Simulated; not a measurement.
The coordinates of a crystal:

```yaml
crystal:
  lattice:
    - [3.98410, 0.00000, 0.00000]
    - [0.00000, 5.67410, 0.00000]
    - [0.00000, 0.00000, 5.69160]
  atoms:
    - { symbol: Ba, position: [0.00000, 0.50000, 0.50680] }
    - { symbol: Ti, position: [0.50000, 0.50000, 0.02013] }
    - { symbol: O, position: [0.00000, 0.50000, 0.99175] }
    - { symbol: O, position: [0.50000, 0.25441, 0.23877] }
    - { symbol: O, position: [0.50000, 0.74559, 0.23877] }
    - { symbol: Ba, position: [0.00000, 0.00000, 0.00680] }
    - { symbol: Ti, position: [0.50000, 0.00000, 0.52013] }
    - { symbol: O, position: [0.00000, 0.00000, 0.49175] }
    - { symbol: O, position: [0.50000, 0.75441, 0.73877] }
    - { symbol: O, position: [0.50000, 0.24559, 0.73877] }
```

> Interpret the file: composition, symmetry and coordination.

The structure is one of BaTiO3. The symmetry is that of Amm2 (No. 38), on a base-centred orthorhombic lattice. Cell content: 2 Ba, 2 Ti, 6 O, that is 2 formula units. The polyhedra are TiO6 octahedra; they share corners. The Ba atoms are each bonded to twelve O in a distorted cuboctahedral arrangement at 2.76 to 2.93 Å. Ti sits among six O in a distorted octahedral arrangement at 1.87 to 2.16 Å. Each O has four Ba and two Ti in a distorted octahedral arrangement (2.76 to 2.93 Å to Ba, 1.87 to 2.16 Å to Ti). The bonds build a three-dimensional framework.

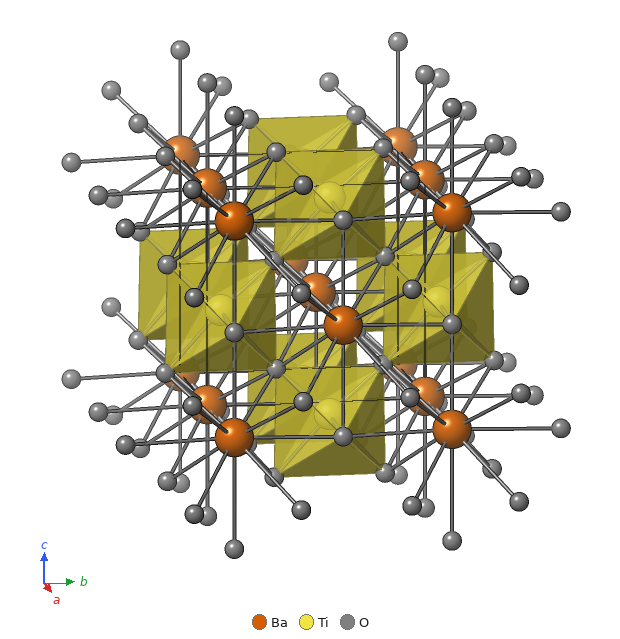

The figure gives a polyhedral picture of the atoms, viewed slightly off an axis. One conventional unit cell is drawn solid; the view covers 2×1×1 cells. A few atoms beyond the faces are included. Colours: barium orange, titanium yellow, oxygen grey.

The starting point was a structure as deposited in the Crystallography Open Database. The atoms were relaxed in a fixed cell with DFT PBE, scalar-relativistic, plane waves, PAW.

The PBE relaxation behind this (5 atoms in its input) took 59 s on one thread of Intel Xeon 6975P-C (Granite Rapids), with a peak memory of 0.51 GiB. Command: `dft run input.yaml --threads 1 --pin off --max-ram 2560MiB --backend cpu --events-out ev --progress --plain --runs-dir out`. The host was shared, so the time is rough. The program was a development build.
